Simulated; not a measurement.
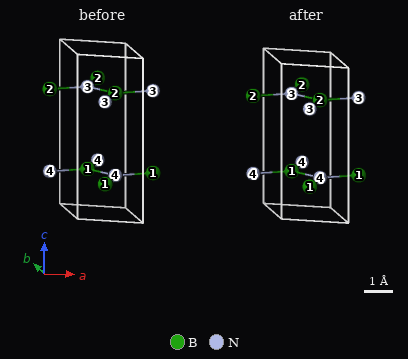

The structure of a crystal of BN (set up in P6_3/mmc) before (left) and after (right) a relaxation, at one scale.

A ball-and-stick model of the cell of the calculation, seen slightly off an axis.

Case: relaxed at 12 GPa.

All numbers below come from DFT r2SCAN, scalar-relativistic, plane waves, PAW.

Input file:
```yaml
crystal:
  lattice:
    - [2.4272044991, 0.0, 0.0]
    - [-1.2136022495, 2.1020207564, 0.0]
    - [0.0, 0.0, 6.0523313455]
  atoms:
    - { symbol: B, position: [0.3333333333, 0.6666666667, 0.25] }
    - { symbol: B, position: [0.6666666667, 0.3333333333, 0.75] }
    - { symbol: "N", position: [0.3333333333, 0.6666666667, 0.75] }
    - { symbol: "N", position: [0.6666666667, 0.3333333333, 0.25] }
basis:
  ecutwfc: 500
kpoints:
  mp_grid: { grid: [12, 12, 4] }
hamiltonian:
  xc: r2scan
scf:
  occupations: { method: gaussian, width: 0.02 }
output:
  forces: true
  stress: true
  eigenvalues: true
relax:
  adjacent_minimum: "off"
  f_tol: 0.008
  max_steps: 50
  cell: { stress_tol: 0.08, p_target: 12.0 }
```

Launched with:
```bash
dft run input.yaml --threads 1 --pin off --max-ram 2560MiB --backend cpu --events-out ev --progress --plain --runs-dir out
```

**What changed between the two?**

Over 4 accepted moves (5 points after the start) the energy falls by 28.7 meV per atom. With the target pressure of 12 GPa, the enthalpy E + pV changes by −37.9 meV per atom. All forces vanish by symmetry, so only the cell relaxes. Pressure: 29.78 GPa at the start and 12.00 GPa at the end. At 1 point the geometry stayed and the basis and grid were re-selected for the new cell (energy shift of less than 0.05 meV per atom at most each time). No atom moves by more than 0.005 Å relative to the cell. Cell: a = b 2.427 → 2.480 Å (+2.2 %), c 6.052 → 5.707 Å (−5.7 %). Volume −1.6 %. Among the contacts that change: B1–N4 1.401 → 1.432 Å. The space group stays P6_3/mmc (No. 194). Cost: 19 s on 1 thread of Intel(R) Xeon(R) Platinum 8259CL CPU @ 2.50GHz (Skylake/Cascade Lake), on a shared host, peak memory 0.46 GiB.

Limits of the set-up: layers or molecules are held without a dispersion correction, so any spacing between them is unreliable.
